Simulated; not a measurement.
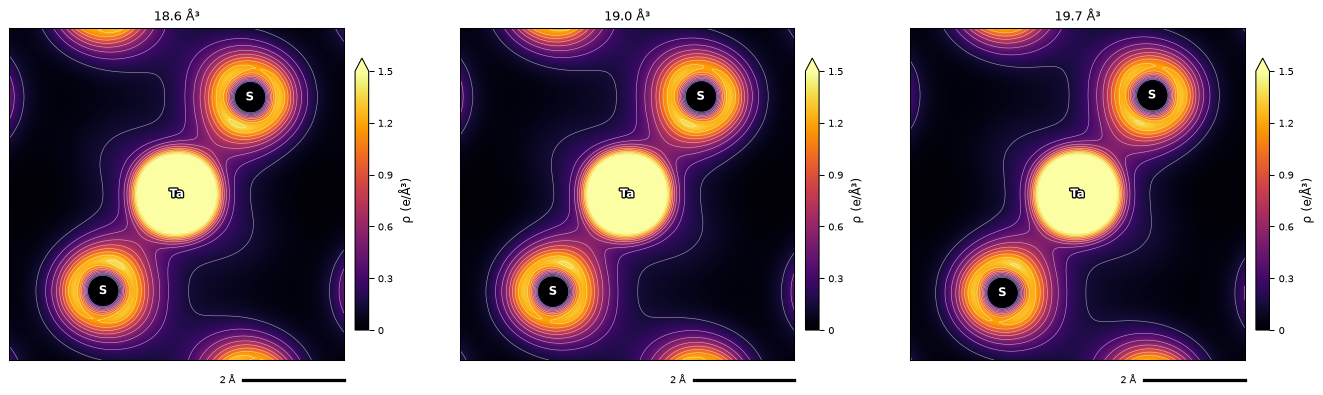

TaS₂. The valence pseudo-density of cells scaled evenly to different volumes (given per atom above each panel), on the (110) plane of each (indices in the axes of the cell below), at one length scale and on one colour scale.

These are results of Kohn-Sham DFT of a periodic cell, LDA, JTH PAW LDA, not measurements.

The density is the valence pseudo-density of a PAW calculation; it isn't the true density close to the nuclei.

The largest cell:

```cif
data_structure
_symmetry_space_group_name_H-M 'P 1'
_symmetry_Int_Tables_number 1
_cell_length_a 3.3941
_cell_length_b 3.3941
_cell_length_c 5.9371
_cell_angle_alpha 90.000
_cell_angle_beta 90.000
_cell_angle_gamma 120.000
_cell_volume 59.23
loop_
_atom_site_label
_atom_site_type_symbol
_atom_site_fract_x
_atom_site_fract_y
_atom_site_fract_z
_atom_site_occupancy
Ta1 Ta 0.00000 0.00000 0.00000 1
S1 S 0.66667 0.33333 0.75000 1
S2 S 0.33333 0.66667 0.25000 1
```

| volume (Å³/atom) | Ta–S contact in the plane (Å) | ρ at its midpoint (e/Å³) | pressure (GPa) | 
| --- | --- | --- | --- |
| 18.60 | 2.410 | 0.576 | 4.4 | 
| 18.98 | 2.426 | 0.561 | 1.3 | 
| 19.36 | 2.442 | ? | ? | 
| 19.74 | 2.458 | 0.533 | −3.9 | 

> Estimate the missing row, and compare with the calculation.

Over the known rows ln ρ falls by 1.61 per Å of Ta–S distance (a least-squares line), which gives 0.547 e/Å³ at 2.442 Å; the calculation gives 0.547 e/Å³. For the pressure, a straight line in volume between the neighbouring rows gives −1.3 GPa; the calculation gives −1.4.

Time and hardware: 4 timed runs behind this (LDA single point; inputs of 3 atoms) took 25 to 28 s of wall time each, on 2 threads of Intel Xeon at 2.5 GHz (Skylake/Cascade Lake). Launch command: `dft run input.yaml --threads 2 --pin off --max-ram 5120MiB --backend cpu --events-out ev --progress --plain --runs-dir out`. The hosts were shared with other jobs. The program was a development build.
